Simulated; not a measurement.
**InGaAs2: a changed input and its effect**

System: InGaAs2 (4 atoms in the cell).
Method of the first run: DFT, PBE, plane waves, PAW, no spin polarisation.

The structure derives from a Materials Project entry. The geometry comes from this level: r2SCAN. Text and figures count atoms from 1; the logs count them from 0 in places.

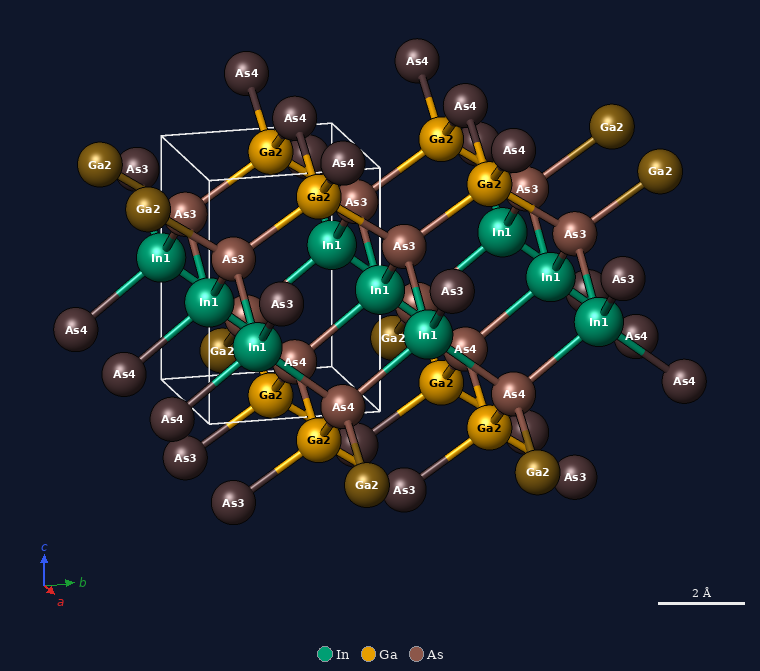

Fig. 1: The structure as given in the input (ball-and-stick view of the cell of the calculation, repeated 2 × 2 × 1, seen slightly off an axis; neighbours outside the cell are drawn fainter; atoms are numbered from 1 in the order of the input).

## The input, the first run
```yaml
crystal:
  lattice:
    - [4.1559955113, 0.0, 0.0]
    - [0.0, 4.1559955113, 0.0]
    - [0.0, 0.0, 5.9135293996]
  atoms:
    - { symbol: In, position: [0.0, 0.0, 0.5] }
    - { symbol: Ga, position: [0.5, 0.5, 0.0] }
    - { symbol: As, position: [0.5, 0.0, 0.7699279333] }
    - { symbol: As, position: [0.0, 0.5, 0.2300720667] }
kpoints:
  mp_grid: { grid: [6, 6, 4] }
  band_path:
    path:
      - [0.0, 0.0, 0.0]
      - [0.0, 0.5, 0.0]
      - [0.5, 0.5, 0.0]
      - [0.0, 0.0, 0.5]
      - [0.0, 0.5, 0.5]
      - [0.5, 0.5, 0.5]
    npoints: 1
hamiltonian:
  xc: pbe
scf:
  occupations: { method: fermi_dirac, width: 0.02 }
  n_extra_bands: 5
output:
  forces: true
  stress: true
  eigenvalues: true
```

Command:
```bash
dft run input.yaml --threads 2 --pin off --max-ram 2764MiB --backend cpu --events-out ev --progress --plain --runs-dir out
```

Hardware: 2 threads of Arm Neoverse V2, 24 GiB of memory available, shared host.

## Output, shortened to warnings, some set-up lines, iterations and results (the first run)
```
Basis set: ecut = 420 eV, 1955 PW (Γ), exchange–correlation on 60×60×80 points (8 copies of the dense FFT grid, shifted against one another)
Symmetry: 8 space group operations
k-points: 30 of 144 (time reversal used)
Initial density: superposition of atomic densities (neutral atoms: chi_scale 0, normalization atom), corrected by the library's trained network
[...]
SCF iter   1: F=—  HF=-19094.207811 eV  |F-HF|=—  |Δ(HF+E_count)|=         —  Δρ=1.97e-3  dr2=8.22e-3  ethr=1.77e-3  ⟨swp⟩=6.5  Hψ=3940  notcnv=0
SCF iter   2: F=—  HF=-19094.203906 eV  |F-HF|=—  |Δ(HF+E_count)|=   3.91e-3  Δρ=1.03e-3  dr2=1.66e-3  ethr=1.47e-5  ⟨swp⟩=2.0  Hψ=1891  notcnv=0  defer=29
SCF iter   3: F=—  HF=-19094.203697 eV  |F-HF|=—  |Δ(HF+E_count)|=   2.10e-4  Δρ=4.36e-4  dr2=2.45e-4  ethr=2.97e-6  ⟨swp⟩=2.0  Hψ=1611  notcnv=0  defer=29
SCF iter   4: F=—  HF=-19094.203640 eV  |F-HF|=—  |Δ(HF+E_count)|=   5.63e-5  Δρ=1.90e-4  dr2=5.67e-5  ethr=4.38e-7  ⟨swp⟩=2.0  Hψ=1502  notcnv=0  defer=29
SCF iter   5: F=—  HF=-19094.203682 eV  |F-HF|=—  |Δ(HF+E_count)|=   4.20e-5  Δρ=8.19e-5  dr2=1.15e-5  ethr=1.01e-7  ⟨swp⟩=2.0  Hψ=1185  notcnv=0  defer=29
SCF iter   6: F=—  HF=-19094.203697 eV  |F-HF|=—  |Δ(HF+E_count)|=   1.50e-5  Δρ=2.51e-5  dr2=7.41e-7  ethr=2.05e-8  ⟨swp⟩=2.0  Hψ=1502  notcnv=0  defer=29
SCF iter   7: F=—  HF=-19094.203698 eV  |F-HF|=—  |Δ(HF+E_count)|=   6.57e-7  Δρ=1.23e-5  dr2=1.21e-7  ethr=1.32e-9  ⟨swp⟩=2.0  Hψ=1802  notcnv=0  defer=29
SCF iter   8: F=-19094.203698 eV  HF=-19094.203698 eV  |F-HF|=5.25e-9  |Δ(HF+E_count)|=   2.00e-7  Δρ=2.52e-6  dr2=6.25e-9  ethr=1.79e-10  ⟨swp⟩=7.9  Hψ=4461  notcnv=0
SCF 1 converged in 8 iterations: F = -19094.203698 eV  dr2 = 6.25e-9
NSCF: frozen V_eff on 6 k-points
SCF converged after 8 iterations
Free energy (F): -19094.203698 eV
Harris-Foulkes:  -19094.203698 eV  (|F-HF|=5.25e-9)
Internal energy: -19094.203273 eV  (E = F + TS)
E sigma→0 (E₀):  -19094.203485 eV
Entropy (-TS):   -0.000425 eV (-0.106 meV/atom)
Fermi energy:    7.829542 eV
--- Per-component energies (eV) ---
  E_band       = -634.865560
  E_kinetic    = 565.617135
  E_local      = -7281.056324  (includes V_loc(G=0)·N_el)
  E_nonlocal   = -549.046085
  E_hartree    = 3598.723161
  E_xc         = -442.658818
  E_vxc        = -315.641903  (∫ρ·V_xc dr)
  E_paw        = -9815.147193  (= ΣΔE_a)
  E_vpaw       = -252.180443  (= ΣTr[D̂ρ^β])
  E_aug_tail   = -0.000074  (compensation charges beyond the density's cutoff)
  E_ewald      = -5170.635074
  E_smearing   = -0.000425  (= −TS)
  E_closure    = -0.000000  (closes the sum)
  Σ components = -19094.203698   (vs F -19094.203698, Δ=0.00e0)
--- Forces (eV/Å), atoms counted from 1 ---
  atom   1  In     0.00000000    -0.00000000    -0.00000000
  atom   2  Ga     0.00000000    -0.00000000    -0.00000000
  atom   3  As    -0.00000000     0.00000000     0.00414558
  atom   4  As    -0.00000000     0.00000000    -0.00414558
  max |Σ_I F_I| component: 2.78e-16 eV/Å
--- Stress (GPa, compression-positive) ---
        2.413953       0.000000       0.000000
        0.000000       2.413953      -0.000000
        0.000000      -0.000000       2.395058
  P = ⅓ Tr σ = 2.4077 GPa (24.077 kbar)
```

For the second run the input was changed thus:
```diff
-  mp_grid: { grid: [6, 6, 4] }
+  mp_grid: { grid: [2, 2, 2] }
+basis:
+  ecutwfc: 260
```

How does the second run compare with the first run?

The free energy of the second run is 991.3 meV per atom higher, the joint effect of these numerical settings. The pressure goes from 2.41 to 5.87 GPa. The largest force goes from 0.004 to 0.404 eV/Å. The SCF takes 9 iterations against 8. The irreducible k-points go from 30 to 6. The plane waves at Γ go from 1955 to 999.

## Output, shortened to warnings, some set-up lines, iterations and results (the second run)
```
Warning: basis.ecutwfc = 260 eV is below the records' recommended 420 eV, and the density's cutoff is lower with it unless basis.ecutrho_ratio is high enough to keep the records' density cutoff: compare with a run at a higher cutoff
Basis set: ecut = 260 eV, 999 PW (Γ), exchange–correlation on 48×48×64 points (8 copies of the dense FFT grid, shifted against one another)
Symmetry: 8 space group operations
k-points: 6 of 8
Initial density: superposition of atomic densities (neutral atoms: chi_scale 0, normalization atom), corrected by the library's trained network
[...]
SCF iter   1: F=—  HF=-19090.428201 eV  |F-HF|=—  |Δ(HF+E_count)|=         —  Δρ=9.85e-3  dr2=6.14e-2  ethr=1.77e-3  ⟨swp⟩=6.0  Hψ=723  notcnv=0
SCF iter   2: F=—  HF=-19090.404115 eV  |F-HF|=—  |Δ(HF+E_count)|=   2.41e-2  Δρ=1.54e-2  dr2=1.54e-1  ethr=1.10e-4  ⟨swp⟩=3.0  Hψ=555  notcnv=0  defer=5
SCF iter   3: F=—  HF=-19090.240963 eV  |F-HF|=—  |Δ(HF+E_count)|=   1.63e-1  Δρ=2.37e-3  dr2=6.81e-3  ethr=1.10e-4  ⟨swp⟩=2.7  Hψ=397  notcnv=0  defer=5
SCF iter   4: F=—  HF=-19090.238543 eV  |F-HF|=—  |Δ(HF+E_count)|=   2.42e-3  Δρ=1.30e-3  dr2=2.11e-3  ethr=1.22e-5  ⟨swp⟩=2.0  Hψ=326  notcnv=0  defer=5
SCF iter   5: F=—  HF=-19090.238430 eV  |F-HF|=—  |Δ(HF+E_count)|=   1.13e-4  Δρ=6.47e-4  dr2=6.74e-4  ethr=3.77e-6  ⟨swp⟩=2.0  Hψ=364  notcnv=0  defer=5
SCF iter   6: F=—  HF=-19090.238337 eV  |F-HF|=—  |Δ(HF+E_count)|=   9.33e-5  Δρ=1.35e-4  dr2=1.71e-5  ethr=1.20e-6  ⟨swp⟩=2.0  Hψ=249  notcnv=0  defer=5
SCF iter   7: F=—  HF=-19090.238341 eV  |F-HF|=—  |Δ(HF+E_count)|=   4.65e-6  Δρ=3.23e-5  dr2=1.36e-6  ethr=3.05e-8  ⟨swp⟩=2.5  Hψ=309  notcnv=0  defer=5
SCF iter   8: F=—  HF=-19090.238342 eV  |F-HF|=—  |Δ(HF+E_count)|=   3.83e-7  Δρ=8.65e-6  dr2=1.06e-7  ethr=2.42e-9  ⟨swp⟩=2.2  Hψ=360  notcnv=0  defer=5
SCF iter   9: F=-19090.238342 eV  HF=-19090.238342 eV  |F-HF|=2.48e-9  |Δ(HF+E_count)|=   1.60e-9  Δρ=2.76e-6  dr2=7.78e-9  ethr=1.79e-10  ⟨swp⟩=7.2  Hψ=665  notcnv=0
SCF 1 converged in 9 iterations: F = -19090.238342 eV  dr2 = 7.78e-9
NSCF: frozen V_eff on 6 k-points
SCF converged after 9 iterations
Free energy (F): -19090.238342 eV
Harris-Foulkes:  -19090.238342 eV  (|F-HF|=2.48e-9)
Internal energy: -19090.231391 eV  (E = F + TS)
E sigma→0 (E₀):  -19090.234867 eV
Entropy (-TS):   -0.006950 eV (-1.738 meV/atom)
Fermi energy:    7.915890 eV
--- Per-component energies (eV) ---
  E_band       = -649.003221
  E_kinetic    = 575.318024
  E_local      = -7299.603646  (includes V_loc(G=0)·N_el)
  E_nonlocal   = -524.883346
  E_hartree    = 3615.811097
  E_xc         = -444.247540
  E_vxc        = -317.426205  (∫ρ·V_xc dr)
  E_paw        = -9841.969885  (= ΣΔE_a)
  E_vpaw       = -314.010675  (= ΣTr[D̂ρ^β])
  E_aug_tail   = -0.021022  (compensation charges beyond the density's cutoff)
  E_ewald      = -5170.635074
  E_smearing   = -0.006950  (= −TS)
  E_closure    = -0.000000  (closes the sum)
  Σ components = -19090.238342   (vs F -19090.238342, Δ=0.00e0)
--- Forces (eV/Å), atoms counted from 1 ---
  atom   1  In     0.00000000     0.00000000    -0.00000000
  atom   2  Ga     0.00000000    -0.00000000    -0.00000000
  atom   3  As    -0.00000000     0.00000000     0.40438534
  atom   4  As    -0.00000000    -0.00000000    -0.40438534
  max |Σ_I F_I| component: 5.57e-16 eV/Å
--- Stress (GPa, compression-positive) ---
        7.430265       0.000000       0.000000
        0.000000       7.430265       0.000000
        0.000000       0.000000       2.761458
  P = ⅓ Tr σ = 5.8740 GPa (58.740 kbar)
```

## The two runs side by side

| quantity | the first run | the second run |
| --- | --- | --- |
| outcome | converged | converged |
| free energy per atom (eV) | −4773.5509 | −4772.5596 |
| energy per atom, smearing taken to zero (eV) | −4773.5509 | −4772.5587 |
| gap on the mesh (eV) | 0.00 | 0.00 |
| pressure (GPa) | 2.41 | 5.87 |
| largest force (eV/Å) | 0.004 | 0.404 |
| SCF iterations | 8 | 9 |
| irreducible k-points | 30 | 6 |
| plane waves at Γ | 1955 | 999 |
| wall time (shared host) | 5.5 s | 0.95 s |

For the second run: Warnings: the cutoff is below the recommended one. The k-point mesh may be coarse for a cell of this size, so the results may not be converged.
